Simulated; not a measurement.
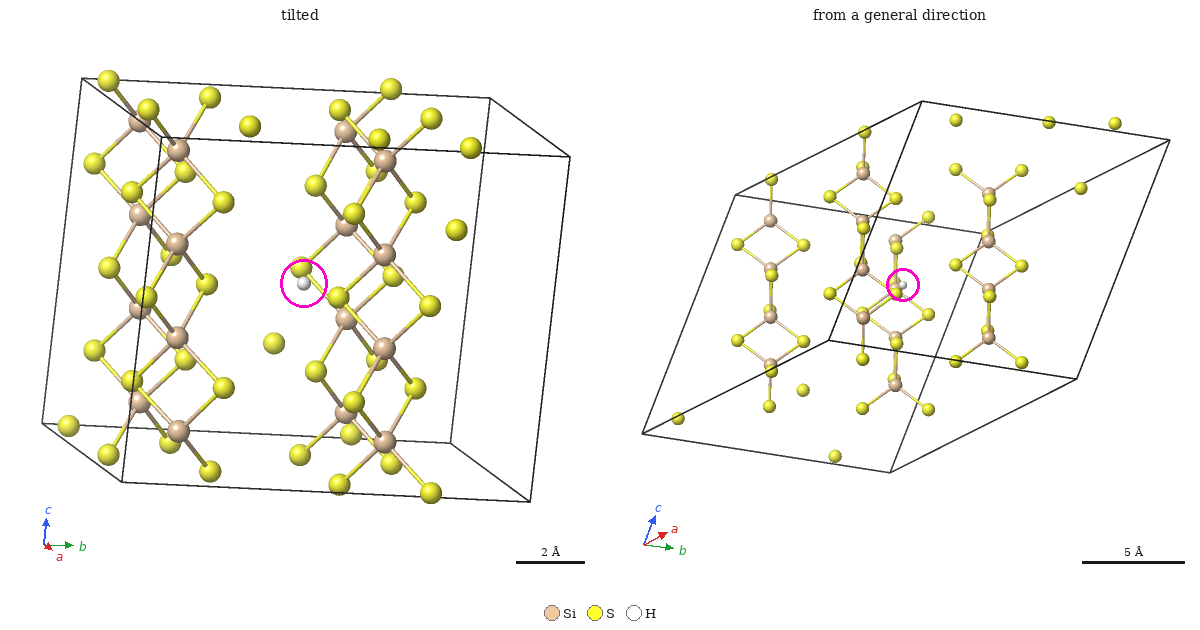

This ball-and-stick model is shown slightly off an axis and from a general direction. The parallelepiped is the supercell. The host is SiS$_{2}$, in a cell of 48 sites, and the cell is neutral. A ring marks the defect's site.

**How does this supercell depart from the perfect host?**

An interstitial hydrogen atom. It has no bonds drawn to it.

Level of theory and settings: unnamed code, DFT PBE, scalar-relativistic, plane waves, PAW, wavefunction cutoff 420 eV, a 2×2×2 mesh of k-points, Gaussian smearing of 0.01 eV, collinear spins.

**Does the cell have a net magnetic moment?**

Yes, a net moment of 1.0 μB per cell in this solution.

The atoms were relaxed in the host's cell with the program, DFT PBE, scalar-relativistic, plane waves, PAW.

Run time: the PBE relaxation behind this (49 atoms in its input) took 28 min of wall time on 4 threads of Arm Neoverse N1, with a peak memory of 5.1 GiB. The machine was shared with other jobs. The program was a development build.
